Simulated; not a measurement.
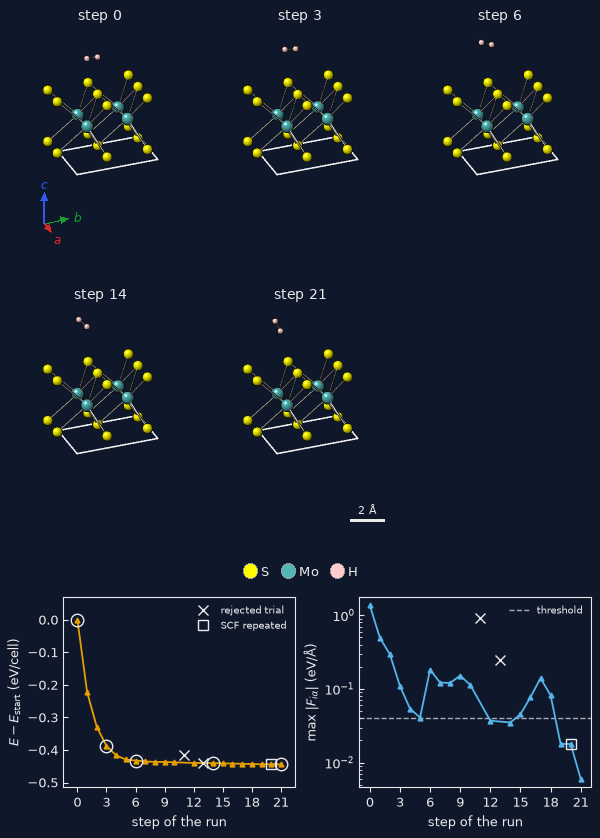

Frames of a constrained relaxation of a slab of composition Mo2HS4 (cut from the R3m phase), marked on the history of the run. Style: ball-and-stick. Shown: the cell of the calculation, outlined in the plane, without the vacuum, slightly off an axis.

Case: 1 H2 a cell, flat, over a top S site. The slab is the (0 0 1) face of MoS2 with H2 on it. 4 atoms are held fixed.

The calculation used DFT PBE+D3(BJ), scalar-relativistic, plane waves, PAW.

The input:
```yaml
crystal:
  lattice:
    - [6.3058975141, 0.0, 0.0]
    - [-3.1529487571, 5.4610674409, 0.0]
    - [0.0, 0.0, 21.1272324035]
  atoms:
    - { symbol: S, position: [0.6666666667, 0.3333333333, 0.3786582098] }
    - { symbol: S, position: [0.6666666667, 0.8333333333, 0.3786582098] }
    - { symbol: S, position: [0.1666666667, 0.3333333333, 0.3786582098] }
    - { symbol: S, position: [0.1666666667, 0.8333333333, 0.3786582098] }
    - { symbol: Mo, position: [0.3333333333, 0.1666666667, 0.4528751388] }
    - { symbol: Mo, position: [0.3333333333, 0.6666666667, 0.4528751388] }
    - { symbol: Mo, position: [0.8333333333, 0.1666666667, 0.4528751388] }
    - { symbol: Mo, position: [0.8333333333, 0.6666666667, 0.4528751388] }
    - { symbol: S, position: [0.6666666667, 0.3333333333, 0.5270912398] }
    - { symbol: S, position: [0.6666666667, 0.8333333333, 0.5270912398] }
    - { symbol: S, position: [0.1666666667, 0.3333333333, 0.5270912398] }
    - { symbol: S, position: [0.1666666667, 0.8333333333, 0.5270912398] }
    - { symbol: H, position: [0.6666666667, 0.3333333333, 0.6340621841] }
    - { symbol: H, position: [0.6455138046, 0.2052402385, 0.6340621841] }
basis:
  ecutwfc: 420
kpoints:
  mp_grid: { grid: [3, 3, 1] }
hamiltonian:
  xc: pbe
  dispersion: d3bj
scf:
  occupations: { method: gaussian, width: 0.05 }
output:
  forces: true
  eigenvalues: true
  write_density: true
  write_potential: true
  elf: true
  volumetric_format: npy
relax:
  adjacent_minimum: "off"
  f_tol: 0.04
  max_steps: 100
  constraints: [{ sites: [0, 1, 2, 3] }]
efield:
  axis: 3
  dipole_correction: true
  ramp_width: 0.04
```

Command:
```bash
dft run input.yaml --threads 4 --pin off --max-ram 10240MiB --backend cpu --events-out ev --progress --plain --runs-dir out
```

Q: What happens along the run?

A: After 18 accepted moves (21 points after the start) the energy has fallen by 0.444 eV per cell of the calculation. Largest force component: 1.4 eV/Å at the start, 0.006 eV/Å at the end. The line search rejected the trial steps at points 11, 13 of the run, counted from 0. 1 step only repeated the SCF at the same geometry. The forces were under the threshold at step 12 (counted from 0), but the run went on from there. H14 moves most: 1.46 Å at 39° to the normal (+c side). S and Mo stay in place. The cell stays as it was. From step 0 to 3: H14 moves most (0.59 Å), energy −0.387 eV per cell of the calculation. From step 3 to 6: H14 moves most (0.52 Å), energy −44.9 meV per cell of the calculation. From step 6 to 14: H13 moves most (0.37 Å), energy −8.1 meV per cell of the calculation. From step 14 to 21: H13 moves most (0.54 Å), energy −3.6 meV per cell of the calculation.

Limits of the set-up: the periodic images lie only 6.3 Å apart, so the values are limited by the cell's size.

Timing: the PBE+D3(BJ) relaxation behind this (14 atoms in its input) took 2.5 min on 4 threads of Arm Neoverse V2, with a peak memory of 1.4 GiB. The host was shared with other jobs. The program was a development build.
